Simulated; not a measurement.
```
Si C
1.0
    -3.09194    0.00000    0.00000
     0.00000   -5.35539    0.00000
     0.10149    0.00000    5.07429
Si C
4 4
Direct
  0.00093 0.66669 0.49960
  0.50093 0.16669 0.49960
  0.50093 0.83331 0.99960
  0.00093 0.33331 0.99960
  0.99907 0.66659 0.87540
  0.49907 0.16659 0.87540
  0.49907 0.83341 0.37540
  0.99907 0.33341 0.37540
```

Space group Cc; a cell that goes back to a database of computed crystals (as listed there, or changed since), not necessarily the ambient phase.

These are results of DFT PBE, scalar-relativistic, plane waves, PAW, not measurements.

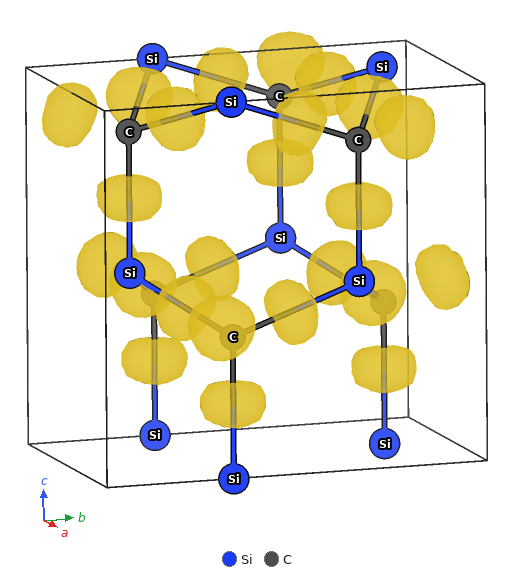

SiC. Isosurface of the ELF at 0.85 (yellow), seen slightly off an axis. Only the valence region is drawn (cores and ρ < 0.01 e/Å³ removed). Sticks mark near contacts.

In a PAW calculation such maps are meaningful between the atoms, not at the nuclei.

Describe the localisation domains.

The ELF exceeds this value in 16 regions between bonded C–Si atoms (shared pairs), counted in one cell of 8 atoms. Regions shared between cells count once.

Values along some short contacts:
Si–C (1.89 Å): the ELF peaks at about 0.95 between the atoms: a covalent bond.

Metal or insulator at this level of theory?

It is gapped, with a Kohn–Sham gap of 2.3 eV on the k-point mesh (the band edges may lie off the mesh, which would make the gap smaller).

Cost: the PBE relaxation behind this (4 atoms in its input) took 39 s on one thread of Arm Neoverse V2, with a peak memory of 0.44 GiB. The command was `dft run input.yaml --threads 1 --pin off --max-ram 2560MiB --backend cpu --events-out ev --progress --plain --runs-dir out`. The host was shared, so the time is rough. The program was a development build.
